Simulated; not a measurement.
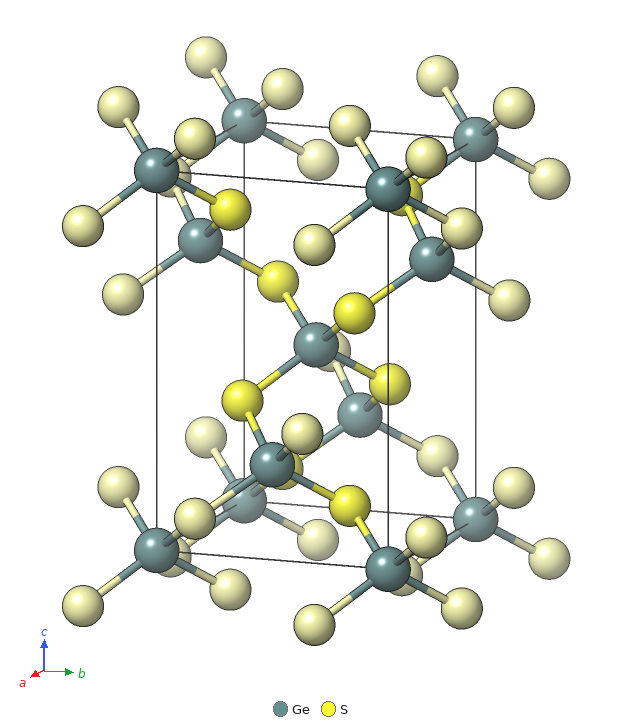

A ball-and-stick picture of a crystal structure, seen slightly off an axis. The parallelepiped is the conventional unit cell. Atoms just outside the outline that bond to atoms inside are added, in fainter colours.

GeS₂, space group I-42d (No. 122), a = 5.793 Å, b = 5.793 Å, c = 9.109 Å, α = 90.00°, β = 90.00°, γ = 90.00°. Starting structure: a structure as deposited in the Crystallography Open Database. Earlier steps of the study may have refined or changed the cell and positions. An electronic-structure calculation with the program was run on it.

This one geometry was computed with an electronic-structure code (DFT, plane waves, PAW) at four levels of theory: PBE with spin-orbit coupling, r2SCAN, LDA and PBE.

Which level gives the highest pressure at this volume, and what does that say about its equilibrium volume?

Answer. Highest: PBE with spin-orbit coupling (0.0 GPa) and PBE (0.0 GPa), which points to the largest equilibrium volume. Lowest, with the smallest volume: LDA (-3.8 GPa). Levels within 0.5 GPa of each other can't be told apart.

How does the band gap change with the level of theory?

Answer. LDA: a gap of 2.32 eV, direct; PBE with spin-orbit coupling: a gap of 2.53 eV, direct; PBE: a gap of 2.53 eV, direct; r2SCAN: a gap of 2.90 eV, indirect.

Collect the results in a table.

Answer.
| level | cutoff (eV) | k-mesh of the run's cell | gap (eV) | pressure (GPa) |
| --- | --- | --- | --- | --- |
| PBE with spin-orbit coupling | 420 | 6×6×6 | 2.53 | 0.0 |
| r2SCAN | 500 | 6×6×6 | 2.90 | -2.3 |
| LDA | 420 | 6×6×6 | 2.32 | -3.8 |
| PBE | 420 | 6×6×6 | 2.53 | 0.0 |

Gaps are taken on the k-mesh, the band path or extra points of each run.

Wall times with 6 atoms in the input: LDA single point, 2.6 min; PBE single point, 2.8 min; r2SCAN single point, 3.9 min; PBE single point with spin-orbit coupling, 4.3 min. They ran on one thread of Arm Neoverse V1. Launch command: `dft run input.yaml --threads 1 --pin off --max-ram 2560MiB --backend cpu --events-out ev --progress --plain --runs-dir out`. Each time covers all that its run computed. The hosts were shared, and the program was a development build.
